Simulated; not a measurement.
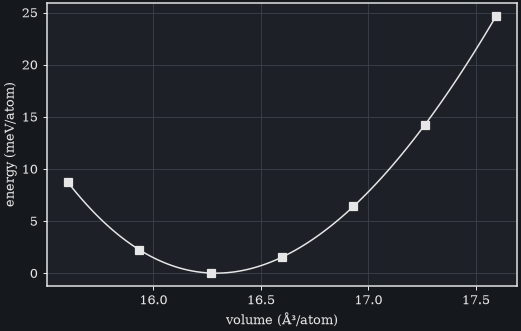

Plotted: energy against volume for Cu₂Se, space group F-43m (No. 216).

Starting cell:
```yaml
crystal:
  lattice:
    - [0.00000, 2.92000, 2.92000]
    - [2.92000, 0.00000, 2.92000]
    - [2.92000, 2.92000, 0.00000]
  atoms:
    - { symbol: Se, position: [0.00000, 0.00000, 0.00000] }
    - { symbol: Cu, position: [0.50000, 0.50000, 0.50000] }
    - { symbol: Cu, position: [0.75000, 0.75000, 0.75000] }
```

Method: all-electron LAPW DFT, no spin polarisation; energies at scaled volumes of the given cell, shape and fractions fixed, counted from the fit's minimum, third-order Birch-Murnaghan fit. Level: PBE.

| setting | value |
| --- | --- |
| k mesh | 8×8×8 |
| occupations | Fermi–Dirac |
| smearing width | 0.05 eV |
| potentials | all electron LAPW, scalar relativistic |
| program settings | basis error eV/atom 0.001 |

From this curve and the settings, what does the calculation give for the pressure at the same points?

The pressure falls from 4.23 GPa at volume 15.60 Å³/atom to −5.62 GPa at 17.59 Å³/atom, and changes sign near 16.29 Å³/atom.

| volume (Å³/atom) | pressure (GPa) |
| --- | --- |
| 15.60 | 4.23 |
| 15.93 | 2.06 |
| 16.27 | 0.14 |
| 16.60 | −1.57 |
| 16.93 | −3.09 |
| 17.26 | −4.43 |
| 17.59 | −5.62 |

Time and hardware: a run of the PBE equation of state behind this (3 atoms in its input) took 2.2 min on 2 threads of Arm Neoverse V1. The host was shared with other jobs. The program was a development build.
